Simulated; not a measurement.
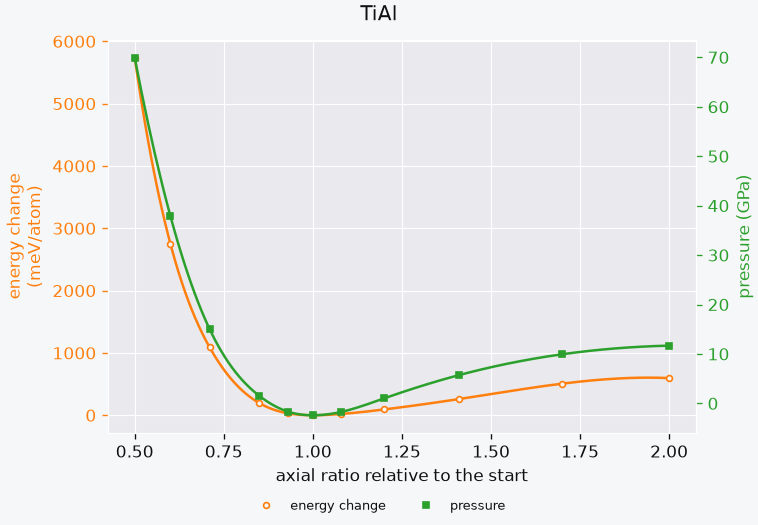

The picture above shows the energy change and pressure against relative axial ratio for TiAl, space group Pm-3m (No. 221).

Cell as given: a = 3.179 Å, b = 3.179 Å, c = 3.179 Å, α = 90.00°, β = 90.00°, γ = 90.00°; 2 atoms.

Calculation: deformation of a crystal at fixed volume, lengths along the axis scaled against those across it, fractional coordinates fixed, by plane-wave density functional theory with PAW datasets, free energies less that of the undisturbed cell, pressure positive in compression; scalar-relativistic. Level: PBEsol, no spin polarisation.

| setting | value |
| --- | --- |
| wave cutoff | 420 eV |
| k mesh | 16×16×16 |
| occupations | Gaussian |
| smearing width | 0.15 eV |
| k shift | (0, 0, 0) (mesh steps) |
| start | as given |
| path | trigonal |
| axis direction | (0.5774, 0.5774, 0.5774) (Cartesian unit vector) |

The numbers behind the figure:

```json
{"axial ratio relative to the start": "0.50", "energy change (meV/atom)": "5737", "pressure (GPa)": "69.9"}
{"axial ratio relative to the start": "0.60", "energy change (meV/atom)": "2753", "pressure (GPa)": "37.9"}
{"axial ratio relative to the start": "0.71", "energy change (meV/atom)": "1092", "pressure (GPa)": "15.1"}
{"axial ratio relative to the start": "0.85", "energy change (meV/atom)": "194", "pressure (GPa)": "1.5"}
{"axial ratio relative to the start": "0.93", "energy change (meV/atom)": "31", "pressure (GPa)": "-1.7"}
{"axial ratio relative to the start": "1.00", "energy change (meV/atom)": "0", "pressure (GPa)": "-2.4"}
{"axial ratio relative to the start": "1.08", "energy change (meV/atom)": "21", "pressure (GPa)": "-1.7"}
{"axial ratio relative to the start": "1.20", "energy change (meV/atom)": "93", "pressure (GPa)": "1.0"}
{"axial ratio relative to the start": "1.41", "energy change (meV/atom)": "260", "pressure (GPa)": "5.7"}
{"axial ratio relative to the start": "1.70", "energy change (meV/atom)": "507", "pressure (GPa)": "9.9"}
{"axial ratio relative to the start": "2.00", "energy change (meV/atom)": "596", "pressure (GPa)": "11.7"}
```

Keep in mind: atoms far too close at some points of the scan; reference crystal is not relaxed.

Run times: 11 of the runs behind this (PBEsol single point; inputs of 2 atoms) took 1.4 to 4 s of wall time each (median 2.8 s), on one thread of AMD EPYC 9R45 (Zen 5). Launch command: `dft run input.yaml --threads 1 --pin off --max-ram 2560MiB --backend cpu --events-out ev --progress --plain --runs-dir out`. The hosts were shared, and the program was a development build.
